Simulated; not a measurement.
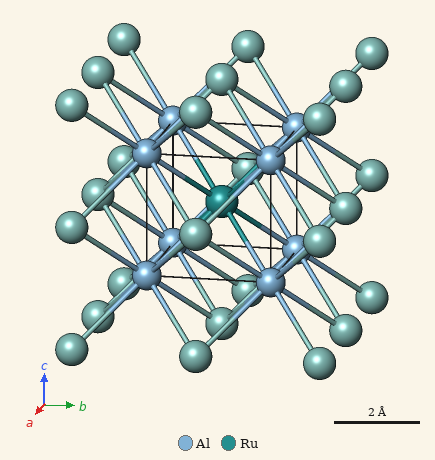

View slightly off an axis, drawn as a ball-and-stick model. One simulation cell is outlined, and atoms on its boundary appear in each equivalent place. Bonds that leave the box are completed with the atoms at their other ends, in fainter colours.

Input deck:
```yaml
crystal:
  lattice:
    - [3.0037273066, 0.0, 0.0]
    - [0.0, 3.0037273066, 0.0]
    - [0.0, 0.0, 3.0037273066]
  atoms:
    - { symbol: Al, position: [0.0, 0.0, 0.0] }
    - { symbol: Ru, position: [0.5, 0.5, 0.5] }
basis:
  ecutwfc: 420
kpoints:
  mp_grid: { grid: [18, 18, 18] }
  band_path:
    path:
      - [[0.0, 0.0, 0.0], [0.0, 0.5, 0.0], [0.5, 0.5, 0.0], [0.0, 0.0, 0.0], [0.5, 0.5, 0.5], [0.0, 0.5, 0.0]]
      - [[0.5, 0.5, 0.5], [0.5, 0.5, 0.0]]
    npoints: 14
hamiltonian:
  xc: pbesol
scf:
  occupations: { method: gaussian, width: 0.1 }
  n_extra_bands: 6
output:
  forces: true
  stress: true
  eigenvalues: true
  populations: true
  dos: { projected: true, de: 0.02, nscf_kmesh: { grid: [22, 22, 22] } }
  bader: true
  write_density: true
  write_potential: true
  elf: true
  volumetric_format: npy
```
Run as:
```sh
dft run input.yaml --threads 1 --pin off --max-ram 2560MiB --backend cpu --events-out ev --progress --plain --runs-dir out
```

Theory: DFT PBEsol, scalar-relativistic, plane waves, PAW. Numerical settings: wavefunction cutoff 420 eV, k-points on an 18×18×18 grid, Gaussian smearing of 0.1 eV, no spin polarisation.

**Give the Bader charge of each element.**

Al +1.90 e; Ru -1.90 e.

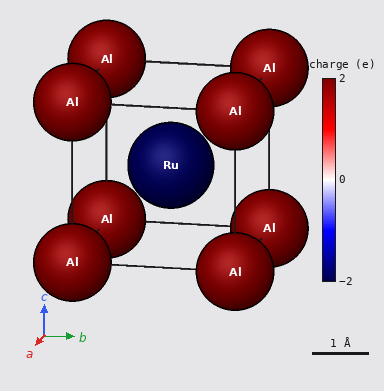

The atoms coloured by those charges.

It derives from a structure as deposited in the Crystallography Open Database. Earlier steps of the study may have refined or changed the cell and positions. A calculation with the program used it as input.

At this level of theory the cell isn't at rest (stretched, at -6 GPa), so its distances can differ from those at equilibrium, the more so the softer the solid.

The PBEsol single point behind this (2 atoms in its input) took 29 s of wall time on one thread of Intel Xeon Platinum 8259CL (Skylake/Cascade Lake), with a peak memory of 0.44 GiB. The host was shared with other jobs. The program was a development build.
